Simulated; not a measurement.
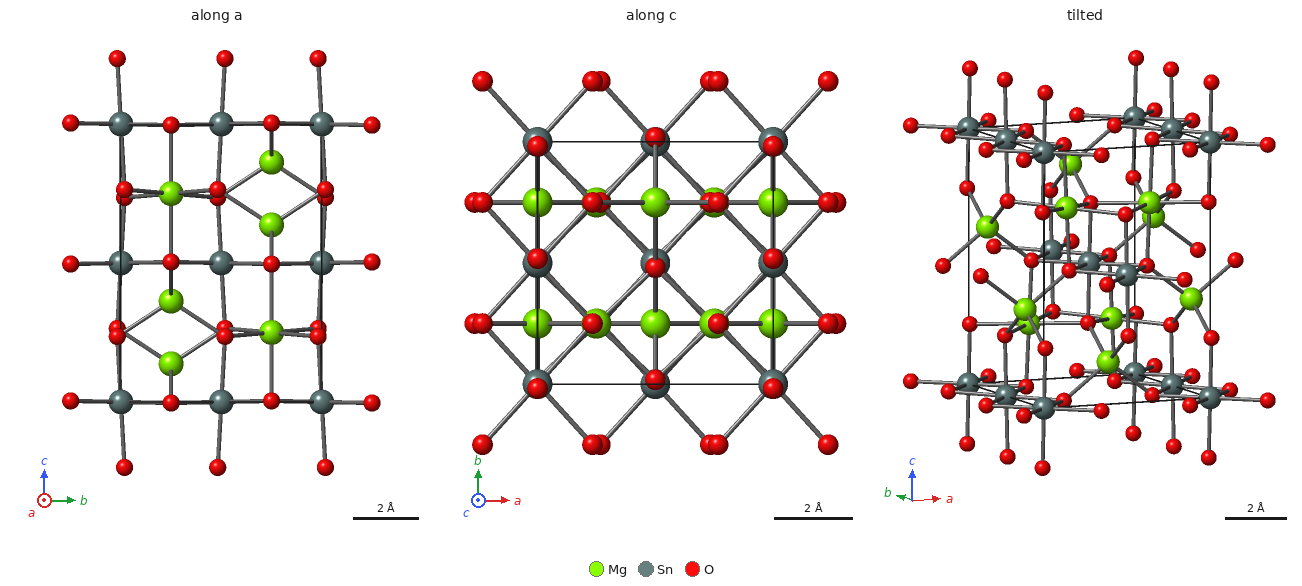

The figure gives a ball-and-stick picture of the atoms, viewed along the a axis, along the c axis and slightly off an axis. Atoms at the boundary of the conventional unit cell (the box) are drawn once for each face, edge or corner they touch. A few atoms beyond the faces are included.

The lattice constants are a = 6.045 Å, b = 6.216 Å, c = 8.597 Å, α = 90.00°, β = 90.00°, γ = 90.00°.

Treated as bonds: Mg–O up to 2.57 Å, O–Sn up to 2.60 Å (cut-off distances).

The composition is Mg2SnO4.

To which lattice type does it belong?

Body-centred orthorhombic.

To which atoms is each Sn bonded?

Each Sn has six O in an octahedral arrangement at about 2.0 to 2.1 Å.

Is the bonded network molecular, chain-like, layered or three-dimensional?

The bonds build a three-dimensional framework.

Its origin is a structure listed in the Materials Project. Earlier steps of the study may have refined or changed the cell and positions. An electronic-structure calculation with the program was run on it.

The r2SCAN single point behind this (14 atoms in its input) needed 14 s on one NVIDIA H100 GPU, with 2 threads of AMD EPYC 7R13 (Zen 3). The host was shared, so the time is rough. The program was a development build.
